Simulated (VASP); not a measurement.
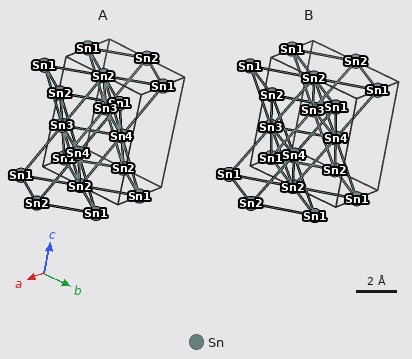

Two geometries of crystalline Sn (set up in C2/m), drawn at one scale. One is the start of a relaxation, the other its converged end. Style: ball-and-stick. Shown: the reduced cell, repeated 2 × 1 × 1 with one cell outlined, slightly off an axis. Lengths and directions refer to the drawn axes.

Computed with Kohn-Sham DFT of a periodic cell, PBEsol, VASP PAW PBE potentials, recommended (VASP). (plane-wave cutoff 600 eV; k-point mesh 4 × 4 × 4; occupations gaussian; smearing width 0.1 eV; no spin polarisation)

### Which one is relaxed?

Structure A is the relaxed one. The run lets cell and atoms move. The largest moves relative to the cell, 0.034 Å, are those of Sn3 and Sn4. Sn4 goes along [−1 −2 −2]. Cell: a 4.525 → 4.690 Å (+3.6 %), b 5.152 → 4.556 Å (−11.6 %), c 5.644 → 5.743 Å (+1.8 %), β 113.6° → 114.1°. Volume −7.2 %. Some distances before and after: Sn3–Sn4 3.457 → 3.268 Å, Sn1–Sn2 3.429 → 3.269 Å, Sn3–Sn4 (another image) 3.401 → 3.270 Å, Sn1–Sn3 3.347 → 3.431 Å. The space group stays C2/m (No. 12). After 39 geometry steps the energy has fallen by 33.0 meV per atom. Largest force component: 0.033 eV/Å at the start, 0.0031 eV/Å at the end. Pressure: −3.03 GPa at the start and 0.01 GPa at the end. It ran on 1 thread of Intel(R) Xeon(R) 6975P-C (Granite Rapids) (shared host).

Cost: the PBEsol cell relaxation behind this (4 atoms in its input) took 28 min of wall time on one MPI rank of Intel Xeon 6975P-C (Granite Rapids). Launch command: `mpirun -np 1 vasp_std > vasp.out`. The machine was shared with other jobs, which can slow a run.
